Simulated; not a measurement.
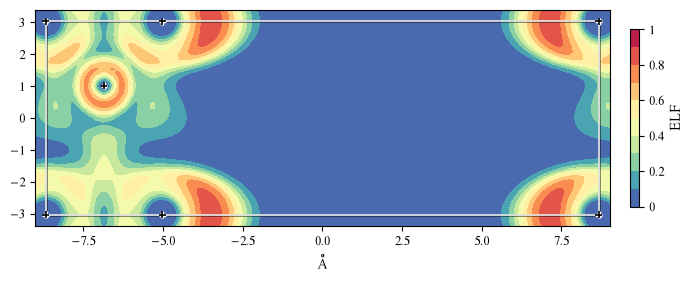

The ELF on a plane through atoms (crosses mark nuclei in the plane).

These are results of an electronic-structure code, DFT PBE+D3(BJ), scalar-relativistic, plane waves, PAW, not measurements.

Candidates:
A. TiB2 (slab), a = 6.01 Å, b = 6.36 Å, c = 22.94 Å, α = 90.00°, β = 90.00°, γ = 90.00°. Relaxed with some atoms or directions held in place (force components of up to 1.1 eV/Å remain); computed without spin polarisation.
B. Te2W, a = 3.51 Å, b = 3.51 Å, c = 17.35 Å, α = 90.00°, β = 90.00°, γ = 120.00°. Space group P-6m2; a cell that goes back to a database of computed crystals (as listed there, or changed since), not necessarily the ambient phase.

Which system is this?

Answer. Candidate B: Te2W on the (110) plane of the conventional cell, which holds Te and W. Te–W (2.73 Å): the ELF peaks at about 0.65 between the atoms.

Wall times: PBE+D3(BJ) cell relaxation (3 atoms), 69 s on one thread of Intel Xeon Platinum 8375C (Ice Lake); PBE+D3(BJ) relaxation (36 atoms), 93 s on 4 threads of Arm Neoverse V1. Each time covers all that its run computed. The hosts were shared, and the program was a development build.
